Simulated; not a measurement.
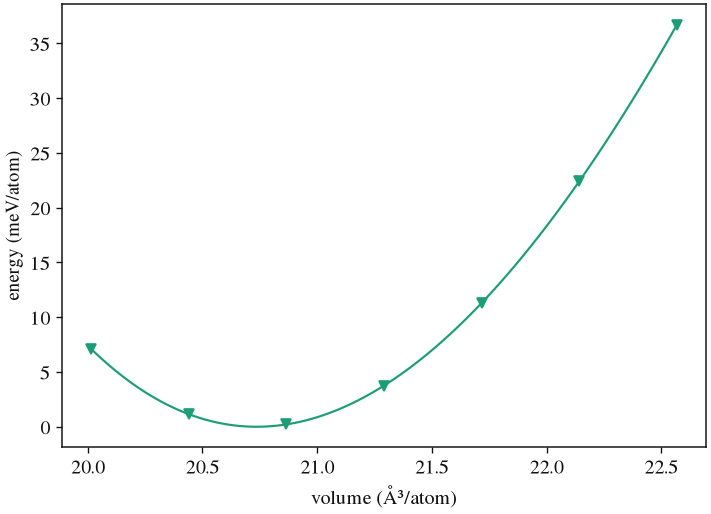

The picture above shows the energy against volume for SiGe, space group P6_3mc (No. 186).

The given structure:
```cif
data_structure
_symmetry_space_group_name_H-M 'P 1'
_symmetry_Int_Tables_number 1
_cell_length_a 3.9045
_cell_length_b 3.9045
_cell_length_c 6.4508
_cell_angle_alpha 90.000
_cell_angle_beta 90.000
_cell_angle_gamma 120.000
_cell_volume 85.17
loop_
_atom_site_label
_atom_site_type_symbol
_atom_site_fract_x
_atom_site_fract_y
_atom_site_fract_z
_atom_site_occupancy
Ge1 Ge 0.33333 0.66667 0.00039 1
Ge2 Ge 0.66667 0.33333 0.50039 1
Si1 Si 0.33333 0.66667 0.37461 1
Si2 Si 0.66667 0.33333 0.87461 1
```

Computed with an electronic-structure code: plane-wave DFT, no spin polarisation; energies at scaled volumes of the given cell, shape and fractions fixed, counted from the fit's minimum, third-order Birch-Murnaghan fit. Level: LDA.

```json
{"setting": "k mesh", "value": "8×8×4"}
{"setting": "occupations", "value": "Fermi–Dirac"}
{"setting": "smearing width", "value": "0.05 eV"}
{"setting": "potentials", "value": "built-in PAW"}
{"setting": "wave cutoff", "value": "420 eV"}
{"setting": "density cutoff", "value": "1680 eV"}
```

This calculation gives: equilibrium volume 20.74 Å³/atom and bulk modulus 85.0 GPa.

Now the level changes from LDA to r2SCAN. The second calculation uses wave cutoff 500.0 eV. Predict the effect.

The equilibrium volume rises from 20.74 to 21.30 Å³/atom (+2.7 %) and the bulk modulus hardly changes (85.0 and 84.4 GPa).

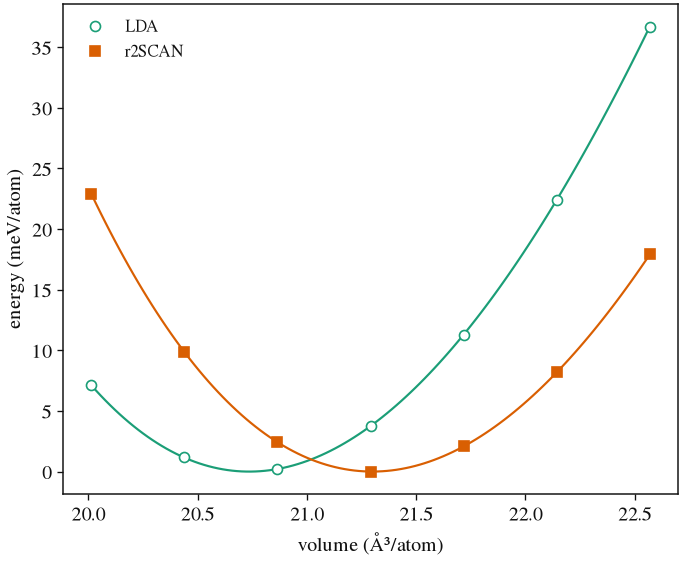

The two results together.

For both, limits of the calculation: shape and atomic fractions are frozen while scaling, which makes layered, chain and framework solids too stiff.

V0 and the bulk modulus come from third-order Birch–Murnaghan fits.

Wall-clock times with 4 atoms in the input: LDA single point (7 runs), 4 to 6.4 s each; r2SCAN single point (7 runs), 9.9 to 15 s each; LDA equation of state, 34 s; r2SCAN equation of state, 77 s. They ran on 2 threads of Arm Neoverse N1. The times give a sense of scale, and aren't a controlled comparison. The hosts were shared, and the program was a development build.
